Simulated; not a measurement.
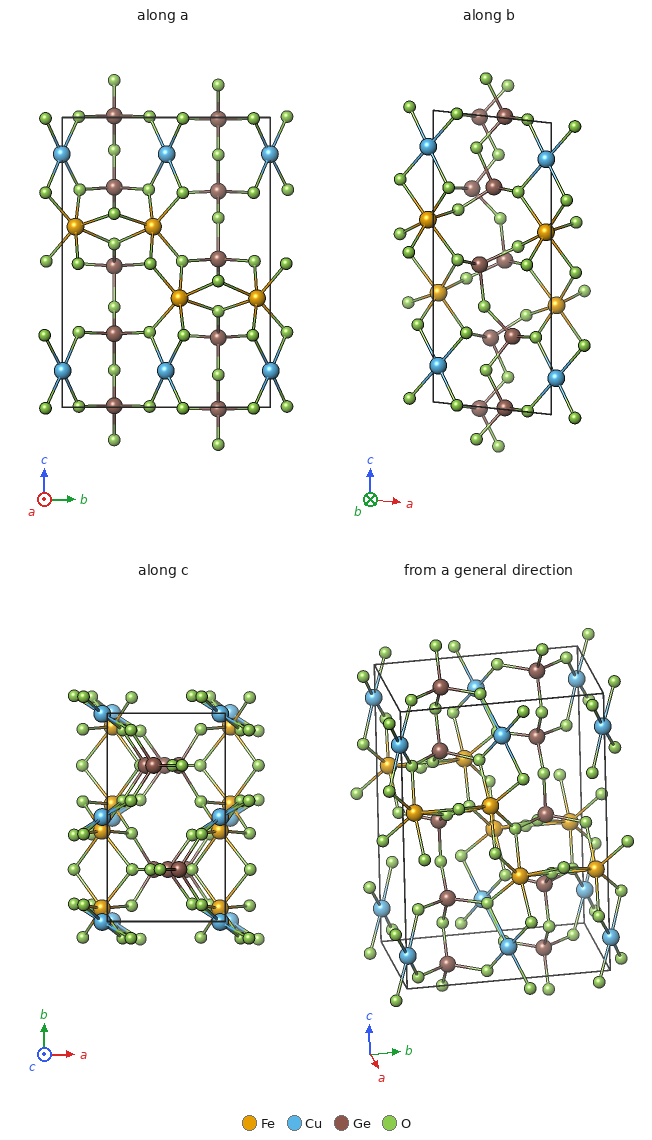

The crystal in a ball-and-stick representation, seen along the a axis, along the b axis, along the c axis and from a general direction. Lines trace the edges of the conventional unit cell. Some neighbours outside the box are added.

The composition is Fe₂Cu₂Ge₄O₁₃.

### Give the coordination environment of Ge.

Each Ge has four O in a distorted tetrahedral arrangement.

### To which atoms is each Fe bonded?

Each Fe has six O.

### Describe the connectivity.

The bonds build a three-dimensional framework.

The structure was taken from a structure listed in the Materials Project. Earlier steps of the study may have refined or changed the cell and positions. It was set up as input for a calculation with the program.

Timing: the run behind this was stopped at its time limit after 27 min of wall time on 4 threads of Intel Xeon Platinum 8259CL (Skylake/Cascade Lake). Shared host; development build.
